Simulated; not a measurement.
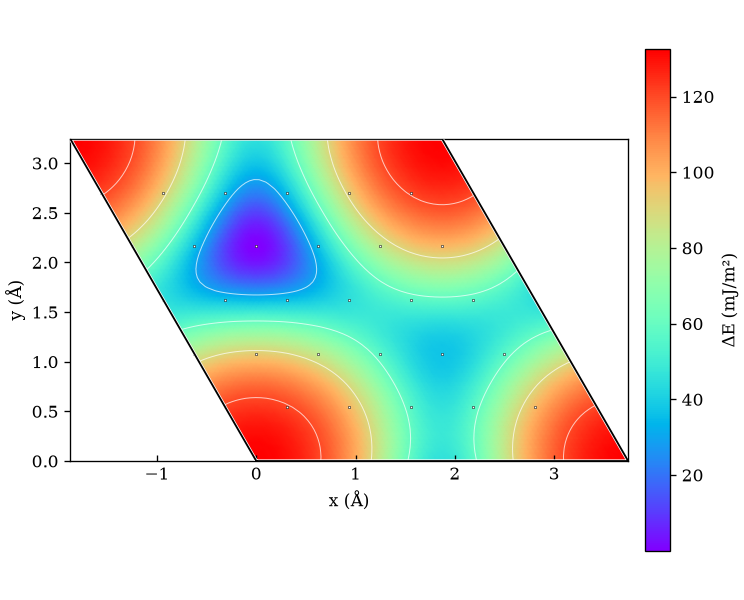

A bilayer of two SnSeS sheets (1T type) (6 atoms in the cell). 
- The upper layer of a bilayer is slid over the lower one; relaxed at each slide: the heights of all atoms; the origin of the map has Se4 above S3.
- Places are given modulo a cell vector. The map is drawn in real space over the plane of the slide.
- The grid has 6 × 6 points; 10 points were computed and 26 follow by symmetry.
- Energies: mJ/m², counted from the lowest grid point.
- Theory: DFT PBE+D3(BJ), scalar-relativistic, plane waves, PAW. Settings: cutoff 420 eV, k-mesh 9×9×1, gaussian smearing 0.05 eV, no spin polarisation.

Drawn: a smooth colour map with a few white contour lines, dots at the grid points, the outline of one cell of the plane. Between grid points the surface is interpolated.

The lowest grid point is at (2/6, 4/6) of the cell vectors. There is a further well near (4/6, 2/6) of the cell vectors (37 mJ/m² above the lowest at that grid point). The highest grid point, (0/6, 0/6) of the cell vectors, lies 133 mJ/m² above the lowest. On the interpolated surface the easiest way out of the lowest well to the well at (4/6, 2/6) of the cell vectors passes a barrier of about 48 mJ/m². Facing atoms of the upper layer at the lowest point: Se above Se of a deeper plane, the Sn behind them above Sn; at the highest: Se above S, the Sn behind them above Se. The relaxed distance between the facing planes is 2.84 Å at the lowest and 3.66 Å at the highest point.

The upper layer is now turned by 180 degrees about the normal; all else is set up alike.

Question: How does the landscape change?

Answer: The lowest place stays at (2/6, 4/6) of the cell vectors. The span from the lowest to the highest grid point grows from 133 to 140 mJ/m². The easiest pass out of the lowest well goes from about 48 to about 39 mJ/m² on the interpolated surfaces. Higher wells of the new map: (4/6, 2/6) of the cell vectors, 15 mJ/m² up (that grid point lay 37 mJ/m² up before). In the new map: facing atoms of the upper layer at the lowest point: Se above Se of a deeper plane, the Sn behind them above S; at the highest: Se above S, the Sn behind them above Sn. The relaxed distance between the facing planes is 2.82 Å at the lowest and 3.69 Å at the highest point.

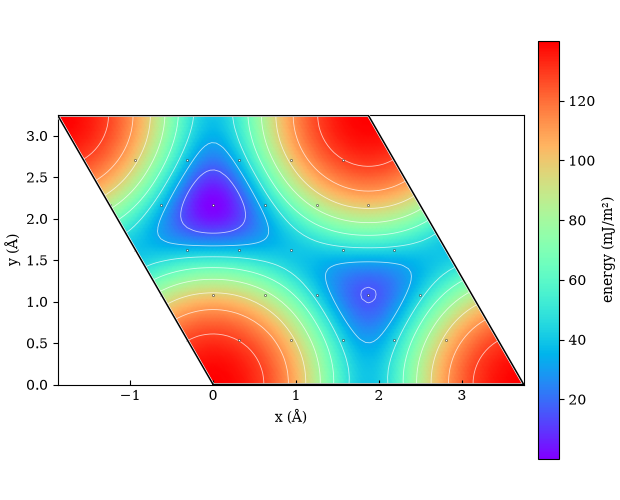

The map after the change, on a colour scale of its own. Drawn: a smooth colour map with a few white contour lines, dots at the grid points, the outline of one cell of the plane. Between grid points the surface is interpolated.

Run times: of two timed runs behind this (inputs of 6 atoms), the shorter took 4.5 min of wall time and the longer 13 min, on 4 threads of Arm Neoverse N1 or Intel Xeon 6975P-C (Granite Rapids). Launch command: `dft run input.yaml --threads 4 --pin off --max-ram 12288MiB --backend cpu --events-out ev --progress --plain --runs-dir out`. The hosts were shared with other jobs. The program was a development build.
